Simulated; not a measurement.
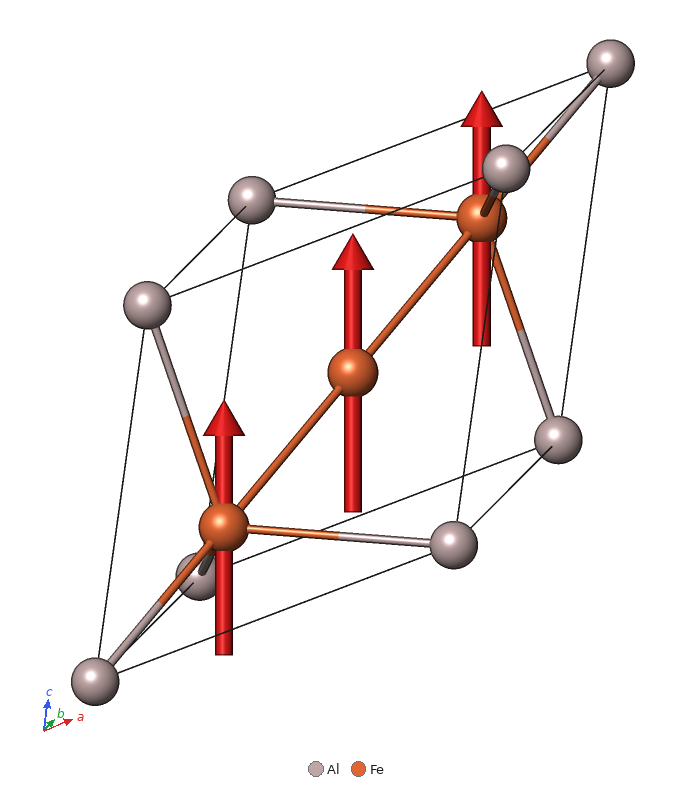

We look at a ball-and-stick model of the crystal slightly off an axis. Atoms at the boundary of the simulation cell (the box) are drawn once for each face, edge or corner they touch. Arrows are the site magnetic moments above 0.25 μB; longer means larger, and red and blue are up and down (without spin-orbit coupling the axis itself is arbitrary).

This is the state reached for AlFe$_{3}$. Electronic-structure method: DFT PBEsol, scalar-relativistic, plane waves, PAW. Parameters: plane waves to 420 eV, a 12×12×12 mesh of k-points, Gaussian smearing of 0.1 eV, collinear spins.

> Which kind of magnetic order is this?

Ferromagnetic (within this cell). Site moments: 3 Fe +1.9 to +2.4 μB. The net spin moment of the whole cell is 6.0 μB, including what lies between the atoms and on sites without an arrow.

It goes back to a structure listed in the Materials Project. The cell was then strained or its atoms displaced on purpose. It was run through an electronic-structure code as a DFT input.

At this level of theory the cell isn't at rest (stretched, at -10 GPa), so its distances can differ from those at equilibrium, the more so the softer the solid, and its magnetic state may change on relaxation.

Time and hardware: a run of the PBEsol single point behind this (4 atoms in its input) needed 49 s of wall time on one thread of AMD EPYC (Zen 3), with a peak memory of 0.54 GiB. Command: `dft run input.yaml --threads 1 --pin off --max-ram 2560MiB --backend cpu --events-out ev --progress --plain --runs-dir out`. The host was shared with other jobs. The program was a development build.
